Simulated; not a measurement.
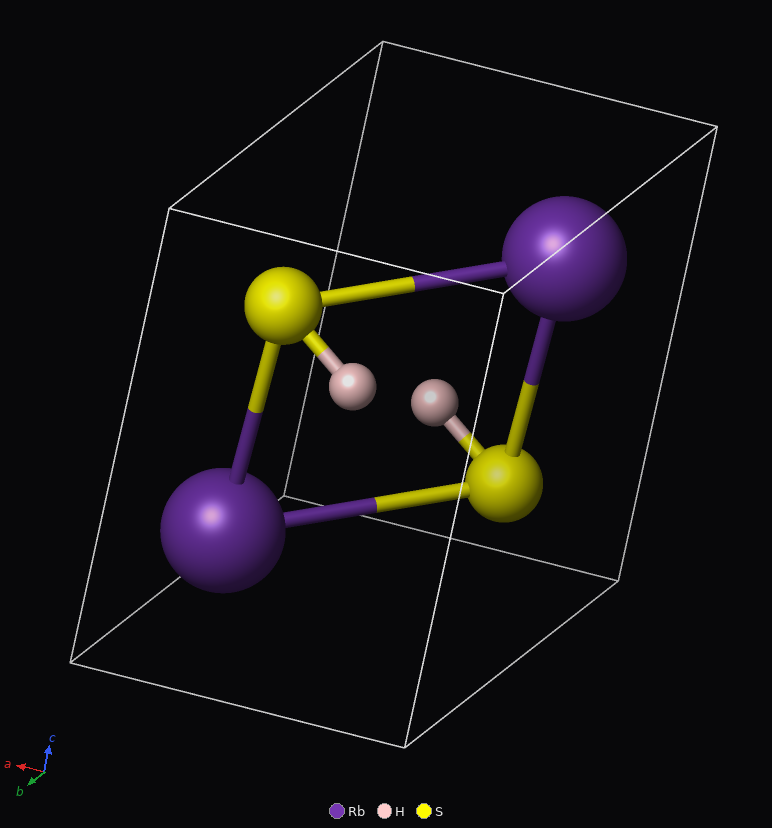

Shown here is a ball-and-stick view of the crystal, taken from a general direction. The conventional unit cell is drawn as a box.

Pairs joined by sticks: H–S up to 1.66 Å, Rb–S up to 4.23 Å (cut-off distances).

Q: Find the formula by counting the atoms in the cell.

A: RbHS. The cell holds 2 Rb, 2 H, 2 S, counting shared atoms by their share.

Q: Identify the Bravais lattice.

A: Primitive monoclinic.

Q: Name the space group.

A: P2_1/m (No. 11), with Rb on 2e, H on 2e and S on 2e.

Q: How many neighbours does H have, and of what kind?

A: Each H has one S.

Q: In how many dimensions do the bonds extend?

A: With all bonds counted the structure is a three-dimensional framework. Leaving out the bonds to Rb, what remains is separate HS groups.

Starting structure: a structure listed in the Materials Project. The cell was then strained or its atoms displaced on purpose. It was the input of a calculation with the program.

Run time: the HSE06 single point behind this (6 atoms in its input) took 58 s (wall time) on 4 threads of Arm Neoverse V1, with a peak memory of 2.7 GiB. The host was shared, and the program was a development build.
